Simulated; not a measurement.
Geometry relaxation, with input and output: ZnO (part 3 of 3)

Continued. System: ZnO (36 atoms in the cell). Method: DFT PBEsol, scalar-relativistic, plane waves, PAW, no spin polarisation; cutoff 420 eV, 2×2×2 k-mesh, Gaussian smearing of 0.02 eV. The structure derives from a Materials Project entry. It belongs to a series of runs on one base structure; here: the perfect supercell shaken and relaxed.

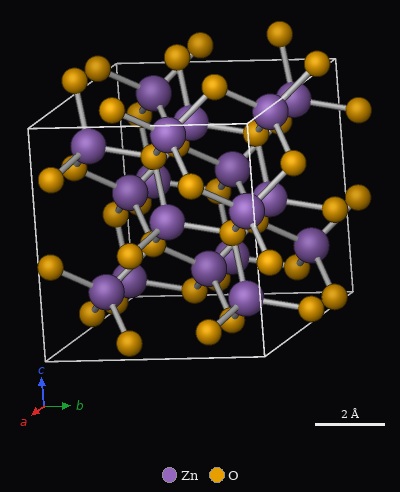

Figure 1. The geometry at step 3 of the log (ball-and-stick view of the cell of the calculation, seen slightly off an axis; bonded neighbours outside the cell are drawn too).

**What the program printed, continued**
```
--- Relaxed structure (4 steps of the walk, 4 accepted, 0 SCFs on fresh bases) ---
  F+E_penalty+E_count = -69158.33213270 eV   max|allowed force component| = 1.638e-2 eV/Å
  atoms:
    - { symbol: Zn, position: [0.277629827855833, 0.2780007516497527, 0.9438800705411763] }
    - { symbol: Zn, position: [0.944453494027152, 0.2781799570406935, 0.277211715398078] }
    - { symbol: Zn, position: [0.6107470776313529, 0.9442840715928178, 0.943883962128713] }
    - { symbol: Zn, position: [0.6110132862921654, 0.27771912832892887, 0.6106139106937228] }
    - { symbol: Zn, position: [0.27779572548330134, 0.9446640458776769, 0.27713218187587674] }
    - { symbol: Zn, position: [0.9442338786804826, 0.6112371344771567, 0.9442657040316034] }
    - { symbol: Zn, position: [0.944445621708267, 0.944609944155373, 0.6105289496597832] }
    - { symbol: Zn, position: [0.6111195076383891, 0.6111767914499195, 0.27761110595919725] }
    - { symbol: Zn, position: [0.27765308457698257, 0.6113205438687133, 0.6108989701727643] }
    - { symbol: Zn, position: [0.22246636124873265, 0.555757080764009, 0.22194837028647407] }
    - { symbol: Zn, position: [0.8887826994137757, 0.5558013179693754, 0.5553791566036358] }
    - { symbol: Zn, position: [0.5556606420769574, 0.2220995747737217, 0.22194115987436844] }
    - { symbol: Zn, position: [0.555407262813809, 0.555398593686647, 0.8887360467055422] }
    - { symbol: Zn, position: [0.22195256313709752, 0.2225067010351928, 0.5549697562911149] }
    - { symbol: Zn, position: [0.888911986314298, 0.8891049989374407, 0.22165188843352251] }
    - { symbol: Zn, position: [0.8884578222664209, 0.22221727661700663, 0.8883425115162915] }
    - { symbol: Zn, position: [0.5555350523375122, 0.8888156877580762, 0.5550647772592905] }
    - { symbol: Zn, position: [0.222030464136811, 0.8892922508858371, 0.8882926461966852] }
    - { symbol: O, position: [0.15121611662657583, 0.15167643471046433, 0.8176522566210356] }
    - { symbol: O, position: [0.8181730720822855, 0.15167398365275173, 0.15107992595240954] }
    - { symbol: O, position: [0.4845730598104968, 0.8179328335666717, 0.8176236604401215] }
    - { symbol: O, position: [0.4845289213817913, 0.15144816504250486, 0.4845008294081372] }
    - { symbol: O, position: [0.15140854255717767, 0.818216926694121, 0.15093102333342184] }
    - { symbol: O, position: [0.8180286038626584, 0.484875112358781, 0.8178584482203867] }
    - { symbol: O, position: [0.8179773844721694, 0.8183356884196156, 0.48421965097522435] }
    - { symbol: O, position: [0.4849319790321946, 0.4847145447023263, 0.15125416180643794] }
    - { symbol: O, position: [0.15129279158859157, 0.4850135760014489, 0.484483311600467] }
    - { symbol: O, position: [0.09604815789546861, 0.4295067516118094, 0.09556104160872322] }
    - { symbol: O, position: [0.762569539432049, 0.42931655863079177, 0.42902979373850864] }
    - { symbol: O, position: [0.42919639620185374, 0.09614113640533883, 0.09534111415451725] }
    - { symbol: O, position: [0.42922628607545954, 0.4293067372254832, 0.7620568089813021] }
    - { symbol: O, position: [0.09577965349252279, 0.09597869642437726, 0.42868056527713205] }
    - { symbol: O, position: [0.7623181582092275, 0.7628118651754434, 0.0955648297610226] }
    - { symbol: O, position: [0.7623831834891052, 0.09584485923598873, 0.762211478540293] }
    - { symbol: O, position: [0.4289461432359406, 0.7627235537523529, 0.42877193810324915] }
    - { symbol: O, position: [0.09561187901509544, 0.7627001190213947, 0.7622628247497707] }
```

**Trajectory as extended XYZ (Å, eV, eV/Å), 4 frames, from step=1 to step=4**
```
36
Lattice="4.8458 -2.7977 -5.2139 -4.8458 -2.7977 -5.2139 0.0000 5.5954 -5.2139" Properties=species:S:1:pos:R:3:forces:R:3 step=1 energy=-69157.33628
Zn   -0.0001    3.7518   -7.8387   -0.1931  -0.2354   0.2049
Zn    3.2227   -1.9205   -7.8361   -0.3116   0.6712   0.2772
Zn   -1.6499    0.8959  -13.0289    0.5215   0.1190   0.2693
Zn    1.6334    0.9498   -7.8404   -0.1959  -0.1531  -0.1374
Zn   -3.2329   -1.9078   -7.7893    0.0536   0.8071  -0.3128
Zn    1.6038    0.9433  -13.0850   -0.0399  -0.0710   0.8843
Zn    0.0140   -1.9053  -13.0545   -0.0406   0.2692   0.5996
Zn   -0.0465   -1.8743   -7.8050    0.7159   0.2753  -0.4125
Zn   -1.6437    0.8965   -7.8001    0.0058   0.2107  -0.3565
Zn   -1.5411   -0.9169   -5.2676   -0.9862  -0.4851   0.4978
Zn    1.5770   -0.9567  -10.4288    0.3492   0.2254   0.3589
Zn    1.6292   -0.9713   -5.1873   -0.0044   0.9235  -0.2316
Zn   -0.0031    1.9442  -10.3901    0.2430  -1.0841  -0.3998
Zn   -0.0480    1.8237   -5.1583    0.8524   0.5439  -0.4491
Zn   -0.0289   -3.7498  -10.4060    0.2314   0.1205  -0.1577
Zn    3.2218    1.9251  -10.3487   -0.1534  -0.5346  -1.5888
Zn   -1.5484   -0.9525  -10.4852   -0.9425   0.6654   0.4159
Zn   -3.2675    1.7835  -10.4502    1.0969   0.7823   0.4062
O     0.0348    3.8039   -5.8642   -1.3309  -1.1548  -0.1484
O     3.1950   -1.8331   -5.8551    0.3607  -0.3558   0.0368
O    -1.5722    0.9440  -11.0351   -0.2916   0.0946  -0.3221
O     1.6892    0.9640   -5.9105   -0.9643  -0.2514   0.7838
O    -3.2747   -1.8822   -5.8839    0.5753   0.2089   0.8378
O     1.5991    0.8722  -10.9985    0.2418   1.0047  -0.5933
O    -0.0113   -1.8426  -10.9773    0.6619  -1.1332  -1.1667
O     0.0290   -1.8668   -5.8400   -0.0293   0.4067  -0.1898
O    -1.6170    0.9191   -5.8041   -0.0585   0.1067  -0.5587
O    -1.6517   -0.9164   -3.2158    0.5395  -0.5839  -0.7186
O     1.6745   -0.8887   -8.4615   -0.6271  -0.5921   0.2789
O     1.6350   -0.8934   -3.2208   -0.1854  -0.7900  -0.3747
O    -0.0087    1.8595   -8.4765   -0.2027   0.2348   0.7536
O    -0.0359    1.8633   -3.1971    0.4682  -0.3218  -0.2906
O     0.0134   -3.7156   -8.4415   -0.5462  -0.1452   0.0345
O     3.2689    1.8334   -8.5023   -0.0867   0.4498   1.2842
O    -1.6065   -0.9674   -8.5051   -0.3733   0.3987   0.5295
O    -3.2909    1.9038   -8.4477    0.6463  -0.6268  -0.0445
36
Lattice="4.8458 -2.7977 -5.2139 -4.8458 -2.7977 -5.2139 0.0000 5.5954 -5.2139" Properties=species:S:1:pos:R:3:forces:R:3 step=2 energy=-69157.90472
Zn   -0.0039    3.7383   -7.8196   -0.0781  -0.1012   0.0375
Zn    3.2221   -1.9089   -7.8367   -0.1394   0.4600   0.2112
Zn   -1.6406    0.9114  -13.0204    0.3456   0.0854   0.0988
Zn    1.6181    0.9300   -7.8209   -0.0616  -0.0039  -0.1404
Zn   -3.2287   -1.9046   -7.7867    0.0017   0.5375  -0.3128
Zn    1.6118    0.9381  -13.0768   -0.0355  -0.0131   0.6282
Zn    0.0130   -1.8963  -13.0559   -0.0822   0.2020   0.4611
Zn   -0.0386   -1.8722   -7.8173    0.5285   0.1874  -0.2187
Zn   -1.6272    0.9127   -7.8126   -0.0268   0.1445  -0.2023
Zn   -1.5623   -0.9154   -5.2565   -0.6515  -0.3494   0.3772
Zn    1.5793   -0.9338  -10.4329    0.3003   0.0767   0.2288
Zn    1.6330   -0.9584   -5.2070   -0.0727   0.6201  -0.1156
Zn   -0.0007    1.9171  -10.4032    0.1770  -0.6429  -0.2835
Zn   -0.0411    1.8363   -5.1740    0.5927   0.3722  -0.3036
Zn   -0.0109   -3.7471  -10.4134    0.1138   0.1015  -0.1050
Zn    3.2218    1.9028  -10.3615   -0.0950  -0.3439  -1.0270
Zn   -1.5701   -0.9527  -10.4677   -0.5906   0.4273   0.3195
Zn   -3.2635    1.7986  -10.4406    0.7359   0.6151   0.2922
O     0.0214    3.7738   -5.8507   -0.8801  -0.7565  -0.0474
O     3.2128   -1.8478   -5.8513    0.2493  -0.2173  -0.0109
O    -1.5904    0.9416  -11.0387   -0.1472   0.0254  -0.1844
O     1.6507    0.9629   -5.8797   -0.5629  -0.2378   0.4973
O    -3.2497   -1.8742   -5.8645    0.3627   0.0477   0.5782
O     1.6114    0.9007  -11.0293    0.1132   0.6307  -0.3625
O    -0.0077   -1.8502  -11.0085    0.3691  -0.7098  -0.7751
O     0.0182   -1.8644   -5.8438    0.0237   0.2340  -0.1322
O    -1.6172    0.9274   -5.8248   -0.1235   0.1047  -0.3160
O    -1.6342   -0.9247   -3.2251    0.3425  -0.3654  -0.5109
O     1.6497   -0.9098   -8.4564   -0.4370  -0.3750   0.1438
O     1.6247   -0.9112   -3.2350   -0.1185  -0.4764  -0.1656
O    -0.0027    1.8657   -8.4692   -0.1128   0.1039   0.4758
O    -0.0192    1.8634   -3.2136    0.2708  -0.2752  -0.1111
O     0.0109   -3.7209   -8.4448   -0.3975  -0.1265   0.0214
O     3.2504    1.8487   -8.4777   -0.0655   0.2228   0.8299
O    -1.6137   -0.9487   -8.4790   -0.2516   0.1928   0.2357
O    -3.2650    1.8878   -8.4413    0.4034  -0.3970  -0.1115
36
Lattice="4.8458 -2.7977 -5.2139 -4.8458 -2.7977 -5.2139 0.0000 5.5954 -5.2139" Properties=species:S:1:pos:R:3:forces:R:3 step=3 energy=-69158.33212
Zn   -0.0018    3.7269   -7.8184    0.0001   0.0042  -0.0009
Zn    3.2286   -1.8695   -7.8201    0.0039   0.0062  -0.0002
Zn   -1.6162    0.9309  -13.0292   -0.0013  -0.0012  -0.0103
Zn    1.6151    0.9302   -7.8175   -0.0019   0.0010  -0.0034
Zn   -3.2315   -1.8694   -7.8188   -0.0038   0.0044   0.0025
Zn    1.6136    0.9318  -13.0335    0.0030  -0.0022  -0.0015
Zn   -0.0008   -1.8689  -13.0327   -0.0020   0.0071   0.0035
Zn   -0.0003   -1.8663   -7.8204   -0.0019  -0.0025   0.0009
Zn   -1.6169    0.9311   -7.8202   -0.0009  -0.0008   0.0040
Zn   -1.6151   -0.9353   -5.2148   -0.0046   0.0021   0.0063
Zn    1.6136   -0.9339  -10.4277   -0.0001  -0.0030   0.0039
Zn    1.6164   -0.9341   -5.2124   -0.0048   0.0008   0.0042
Zn    0.0000    1.8651  -10.4255    0.0002  -0.0063   0.0009
Zn   -0.0027    1.8618   -5.2110    0.0052   0.0064  -0.0005
Zn   -0.0009   -3.7341  -10.4261    0.0000   0.0022   0.0007
Zn    3.2285    1.8633  -10.4228    0.0053  -0.0002  -0.0169
Zn   -1.6150   -0.9351  -10.4248   -0.0091   0.0028   0.0009
Zn   -3.2334    1.8612  -10.4259    0.0084   0.0090   0.0057
O    -0.0022    3.7277   -5.8424   -0.0063  -0.0042   0.0020
O     3.2297   -1.8680   -5.8444    0.0001  -0.0028   0.0062
O    -1.6154    0.9309  -11.0542   -0.0034  -0.0008  -0.0005
O     1.6140    0.9317   -5.8421    0.0032  -0.0048   0.0042
O    -3.2312   -1.8682   -5.8425    0.0003  -0.0047  -0.0022
O     1.6144    0.9311  -11.0575   -0.0021   0.0022   0.0017
O    -0.0017   -1.8685  -11.0563    0.0064   0.0019  -0.0024
O     0.0011   -1.8665   -5.8443   -0.0023   0.0009   0.0010
O    -1.6171    0.9307   -5.8437    0.0007  -0.0042  -0.0010
O    -1.6159   -0.9356   -3.2385   -0.0026  -0.0027   0.0008
O     1.6149   -0.9339   -8.4514   -0.0006  -0.0025  -0.0006
O     1.6139   -0.9363   -3.2362    0.0026  -0.0011   0.0000
O    -0.0004    1.8621   -8.4497   -0.0006   0.0020  -0.0031
O    -0.0010    1.8622   -3.2349   -0.0026  -0.0048  -0.0077
O    -0.0024   -3.7321   -8.4502    0.0036   0.0022  -0.0001
O     3.2299    1.8638   -8.4489    0.0008  -0.0029   0.0093
O    -1.6174   -0.9348   -8.4489    0.0062  -0.0003  -0.0045
O    -3.2326    1.8639   -8.4496    0.0006  -0.0041  -0.0029
36
Lattice="4.8458 -2.7977 -5.2139 -4.8458 -2.7977 -5.2139 0.0000 5.5954 -5.2139" Properties=species:S:1:pos:R:3:forces:R:3 step=4 energy=-69158.33213
Zn   -0.0018    3.7269   -7.8184    0.0003   0.0044  -0.0008
Zn    3.2286   -1.8695   -7.8201    0.0039   0.0062  -0.0004
Zn   -1.6162    0.9309  -13.0292   -0.0014  -0.0011  -0.0106
Zn    1.6151    0.9302   -7.8175   -0.0019   0.0010  -0.0035
Zn   -3.2315   -1.8694   -7.8188   -0.0039   0.0042   0.0026
Zn    1.6136    0.9318  -13.0335    0.0030  -0.0022  -0.0019
Zn   -0.0008   -1.8689  -13.0327   -0.0018   0.0071   0.0032
Zn   -0.0003   -1.8663   -7.8204   -0.0020  -0.0025   0.0008
Zn   -1.6169    0.9311   -7.8202   -0.0008  -0.0009   0.0039
Zn   -1.6151   -0.9353   -5.2148   -0.0045   0.0022   0.0063
Zn    1.6136   -0.9339  -10.4277   -0.0004  -0.0029   0.0041
Zn    1.6164   -0.9341   -5.2124   -0.0046   0.0005   0.0043
Zn    0.0000    1.8651  -10.4255    0.0002  -0.0063   0.0012
Zn   -0.0027    1.8618   -5.2110    0.0054   0.0064  -0.0004
Zn   -0.0009   -3.7341  -10.4261    0.0001   0.0024   0.0008
Zn    3.2285    1.8633  -10.4228    0.0053   0.0000  -0.0164
Zn   -1.6150   -0.9351  -10.4248   -0.0088   0.0026   0.0010
Zn   -3.2334    1.8612  -10.4259    0.0080   0.0090   0.0055
O    -0.0022    3.7277   -5.8424   -0.0060  -0.0039   0.0019
O     3.2297   -1.8680   -5.8444    0.0001  -0.0030   0.0062
O    -1.6154    0.9309  -11.0542   -0.0035  -0.0008  -0.0003
O     1.6140    0.9317   -5.8421    0.0034  -0.0045   0.0038
O    -3.2312   -1.8682   -5.8425    0.0002  -0.0049  -0.0025
O     1.6144    0.9311  -11.0575   -0.0022   0.0019   0.0019
O    -0.0017   -1.8685  -11.0563    0.0065   0.0022  -0.0019
O     0.0011   -1.8665   -5.8443   -0.0023   0.0008   0.0011
O    -1.6171    0.9307   -5.8437    0.0005  -0.0042  -0.0009
O    -1.6159   -0.9356   -3.2385   -0.0028  -0.0028   0.0012
O     1.6149   -0.9339   -8.4514   -0.0005  -0.0022  -0.0006
O     1.6139   -0.9363   -3.2362    0.0026  -0.0010   0.0000
O    -0.0004    1.8621   -8.4497   -0.0003   0.0019  -0.0033
O    -0.0010    1.8622   -3.2349   -0.0025  -0.0048  -0.0077
O    -0.0024   -3.7321   -8.4502    0.0038   0.0022  -0.0001
O     3.2299    1.8638   -8.4489    0.0005  -0.0031   0.0089
O    -1.6174   -0.9348   -8.4489    0.0062  -0.0004  -0.0047
O    -3.2326    1.8639   -8.4496    0.0005  -0.0039  -0.0030
```

**Summary**

- outcome: converged
- space group (tolerance 0.01 Å): P1 (1) → P6₃mc (186)
- electrons treated: 324
- free energy: −69158.3321 eV
- Fermi energy: 8.092 eV
- gap on the k-point mesh: 1.98 eV
- final volume: 424.11 Å³
- largest force (length of the vector) at the end: 0.017 eV/Å
- final cell: a = 7.648 Å, b = 7.648 Å, c = 7.648 Å, α = 78.63°, β = 78.63°, γ = 78.63°
- hardware: 8 threads of Arm Neoverse V1, 24 GiB of memory available, shared host
- wall time: 38 s (CPU time 4.9 min)
- peak memory: 1.7 GiB
